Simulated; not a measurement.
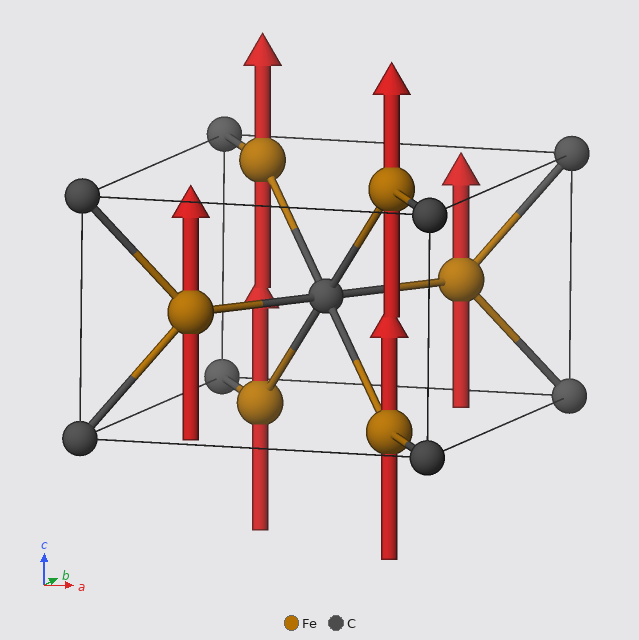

The crystal in a ball-and-stick representation, seen slightly off an axis. The lines enclose the simulation cell; boundary atoms appear with their images. Arrows are the site magnetic moments above 0.25 μB (those induced on non-metal atoms are left out); longer means larger, and red and blue are up and down (without spin-orbit coupling the axis itself is arbitrary).

This is the state reached for Fe2C. Setup: DFT r2SCAN, scalar-relativistic, plane waves, PAW; 500 eV cutoff, an 8×6×10 k-point grid, Gaussian smearing of 0.05 eV, collinear spins.

Q: What do the arrows say about the order?

A: Ferromagnetic (within this cell). Site moments: 4 Fe +1.9 μB. The net spin moment of the whole cell is 7.7 μB.

Provenance: an entry, possibly a prediction, of the Crystallography Open Database. The cell was then strained or its atoms displaced on purpose. A calculation with the program used it as input.

Run time: the r2SCAN single point behind this (6 atoms in its input) took 60 s of wall time on 4 threads of Arm Neoverse V2, with a peak memory of 1.1 GiB. The host was shared, so the time is rough. The program was a development build.
